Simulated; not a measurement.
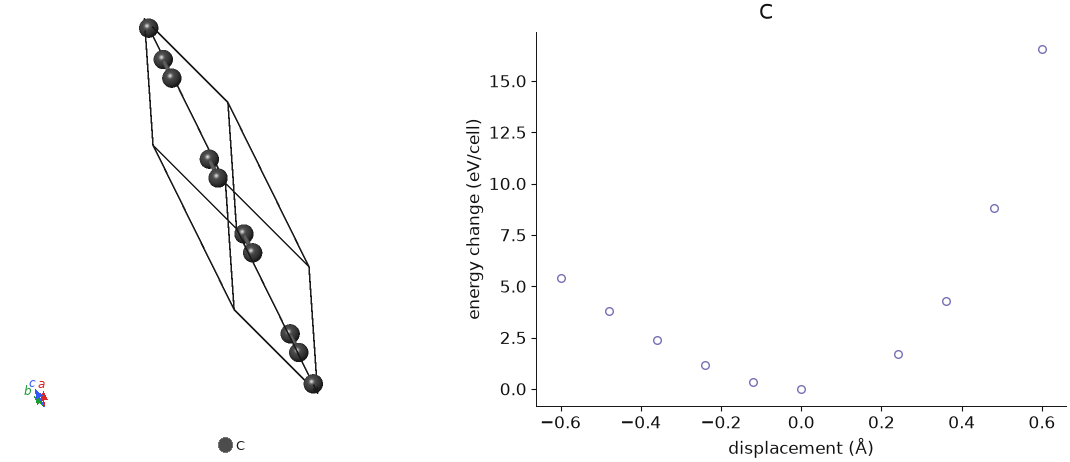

The picture above shows the energy change against displacement for C, space group R-3m (No. 166). The cell is drawn beside the plot.

The given structure:
```
CELL_PARAMETERS angstrom
1.25567 0.72496 10.33600
-1.25567 0.72496 10.33600
0.00000 -1.44992 10.33600
ATOMIC_POSITIONS crystal
C 0.02482 0.02482 0.02482
C 0.97518 0.97518 0.97518
C 0.10870 0.10870 0.10870
C 0.89130 0.89130 0.89130
C 0.15837 0.15837 0.15837
C 0.84163 0.84163 0.84163
C 0.37485 0.37485 0.37485
C 0.62515 0.62515 0.62515
C 0.42533 0.42533 0.42533
C 0.57467 0.57467 0.57467
```

Method: one atom of a crystal moved along a line, all else fixed, by plane-wave density functional theory with PAW datasets, free energies less that of the undisturbed cell, pressure positive in compression; scalar-relativistic. Level: r2SCAN, no spin polarisation.

wave cutoff 500 eV; k mesh 12×12×12; occupations Gaussian; smearing width 0.05 eV; k shift (0, 0, 0) (mesh steps); start relaxed; moved atom 7; direction (0, 0, 1) (Cartesian unit vector).

From this curve and the settings, what does the calculation give for the force along the direction (sum over moved atoms), pressure and gap on the k mesh at the same points?

The force along the direction (sum over moved atoms) falls from 13.7 eV/Å at displacement −0.60 Å to −83.1 eV/Å at 0.60 Å, and changes sign near 0.00 Å. The pressure goes from 15.8 GPa at displacement −0.60 Å to 64.5 GPa at 0.60 Å, not monotonically, with a low of 0.0 GPa at 0.00 Å. The gap on the k mesh is zero at displacement −0.60 Å and 0.60 Å and open elsewhere, at most 4.738 eV at 0.00 Å.

```tsv
displacement (Å)	force along the direction (sum over moved atoms) (eV/Å)	pressure (GPa)	gap on the k mesh (eV)
-0.60	13.7	15.8	0.000
-0.48	12.8	11.8	0.824
-0.36	11.3	7.8	2.042
-0.24	8.7	4.2	3.367
-0.12	5.0	1.3	4.396
0.00	0.0	0.0	4.738
0.24	-15.6	5.9	3.242
0.36	-28.5	16.2	2.072
0.48	-48.8	34.6	0.812
0.60	-83.1	64.5	0.000
```

Keep in mind: atoms far too close at some points of the scan; gap closes along the scan on a mesh chosen for the insulator.

Timing: 10 of the runs behind this (r2SCAN single point; inputs of 10 atoms) took 8.5 to 27 s of wall time each (median 16 s), on 2 threads of Intel Xeon 6975P-C (Granite Rapids). Launch command: `dft run input.yaml --threads 2 --pin off --max-ram 5120MiB --backend cpu --events-out ev --progress --plain --runs-dir out`. The hosts were shared, and the program was a development build.
